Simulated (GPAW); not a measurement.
```xyz
12
Lattice="3.9265 2.2670 -3.2060 0.0000 4.5340 3.2060 3.9265 -2.2670 3.2060" Properties=species:S:1:pos:R:3 pbc="T T T"
Cu    1.9633    1.1335    0.8015
Cu    3.9265    2.2670    4.0075
Cu    3.9265    4.5340    0.8015
Cu    5.8898    1.1335    0.8015
Cu    1.9633    3.4005    2.4045
Cu    3.9265    0.0000    2.4045
Cu    3.9265    2.2670   -0.8015
Cu    5.8898    3.4005    2.4045
S     0.0000    0.0000    0.0000
S     1.9633    1.1335    3.2060
S     1.9633    3.4005    0.0000
S     3.9265    0.0000    0.0000
```

Space group Fm-3m; a structure from a database of computed crystals, not necessarily the ambient phase; computed pressure about −8 GPa in this cell.

Computed with GPAW Kohn-Sham DFT of a periodic cell, LDA, GPAW PAW data sets (gpaw-data 1.2.1) in GPAW 26.7.0.

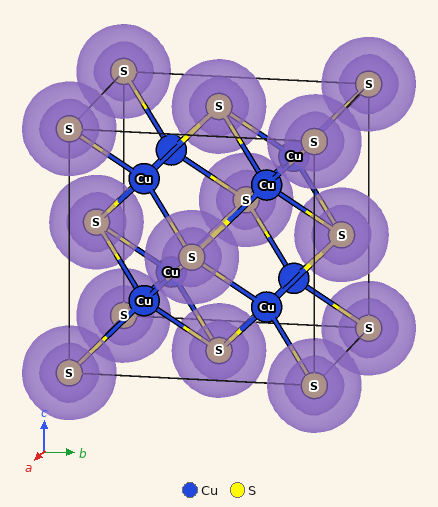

Cu2S. Isosurface of the ELF at 0.7 (purple), seen slightly off an axis. Core shells and regions of very low density are left out. Sticks mark near contacts.

In a PAW calculation such maps are meaningful between the atoms, not at the nuclei.

Where are the electrons localised?

At this value the surface marks out four regions wrapped around S (the valence shell of each), counted in one cell of 12 atoms. Any copies at cell faces, edges or corners count once. Along the contacts the grid gives the following. Cu–S (2.40 Å): the ELF peaks at about 0.80 in the valence shell of S, 0.8 Å from its nucleus, and is about 0.35 at the midpoint.

The LDA single point behind this (3 atoms in its input) took 24 s on one thread of Intel Xeon Platinum 8375C (Ice Lake). The host was shared with other jobs.
